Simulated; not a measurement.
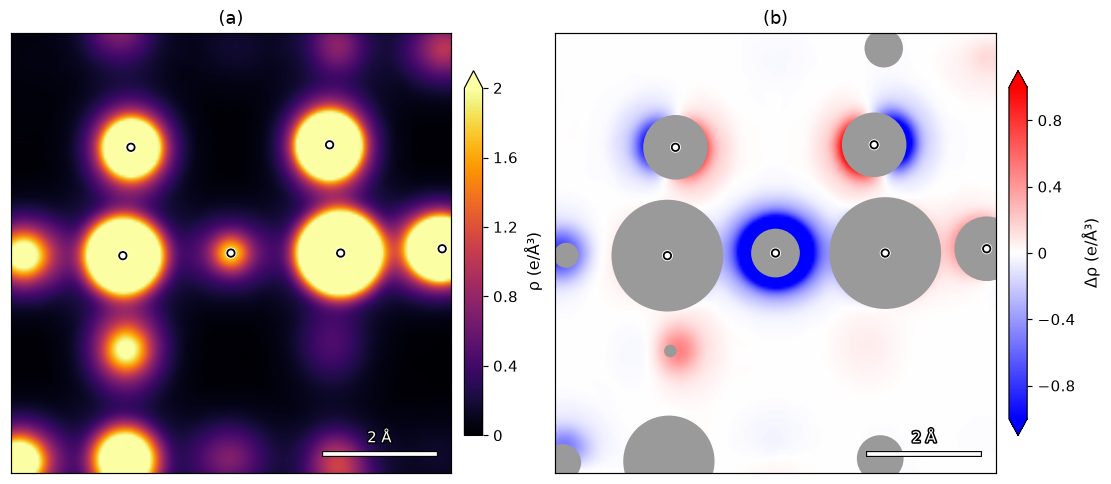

A point defect in Ta2O5, in a 56-site supercell (relaxed): (a) valence pseudo-density and (b) its difference from the perfect crystal, on a plane through the defect site (centre) and two of its neighbours; periodic copies of the defect may show near the edges. Circles mark nuclei; grey discs cover the cores in (b).

Host space group P2/m; k mesh 2×1×1, Gaussian smearing of 0.05 eV; spin-polarised. The host cell comes from a database of computed structures, not from a measurement. Periodic copies of the defect are only 7.9 Å apart, so its states may overlap. The defect started at one place with small seeded moments; other sites and spin states weren't tried.

Computed with DFT PBE, scalar-relativistic, plane waves, PAW.

Which defect is it: H on an oxygen site, a tantalum vacancy or an oxygen vacancy?

H on an oxygen site: the site holds an atom whose density differs from that of its host twins. Counted by group (filled d shells left out), the cell holds 5 valence electrons fewer than the perfect one, and no moment. The electron count is odd, yet no moment remains: both spins share partly filled bands (by smearing, or filled at some k-points only), which isn't shown to be the ground state.

Run times: 3 timed runs behind this (inputs of 56 atoms) took 9 s to 2.4 min of wall time each, on 8 threads of Intel Xeon Platinum 8259CL (Skylake/Cascade Lake). Launch command: `dft run input.yaml --threads 8 --pin off --max-ram 16384MiB --backend cpu --events-out ev --progress --plain --runs-dir out`. The machines were shared with other jobs. The program was a development build.
